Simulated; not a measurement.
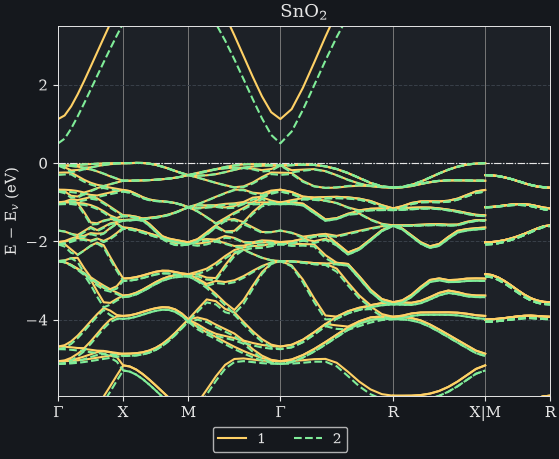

Band structures of SnO2, space group Pa-3, 12 atoms in the cell (cubic a = 5.175 Å), by two methods on the same cell. Each is counted from its own valence-band top.

**Which curve is which? The methods: PBEsol, r2SCAN.**

1 is r2SCAN; 2 is PBEsol. r2SCAN gives a gap of 1.12 eV along the path and PBEsol gives a gap of 0.50 eV along the path.

Settings. r2SCAN: built-in PAW, no spin polarisation, no spin-orbit coupling, 5×5×5 k mesh, 500 eV cutoff, Fermi-Dirac smearing of 0.05 eV. PBEsol: built-in PAW, no spin polarisation, no spin-orbit coupling, 5×5×5 k mesh, 420 eV cutoff, Fermi-Dirac smearing of 0.05 eV.

The cell is at −7 GPa in PBEsol and −9 GPa in r2SCAN. The PAW data sets were made with another functional. LDA, GGA and most meta-GGA functionals understate gaps. The usual form of SnO2 is rutile.

Wall-clock times with 12 atoms in the input: PBEsol band structure, 14 s; r2SCAN band structure, 14 s. They ran on 4 threads of AMD EPYC 7R43 (Zen 3). This isn't a like-for-like benchmark. The hosts were shared, so the times are rough. The program was a development build.
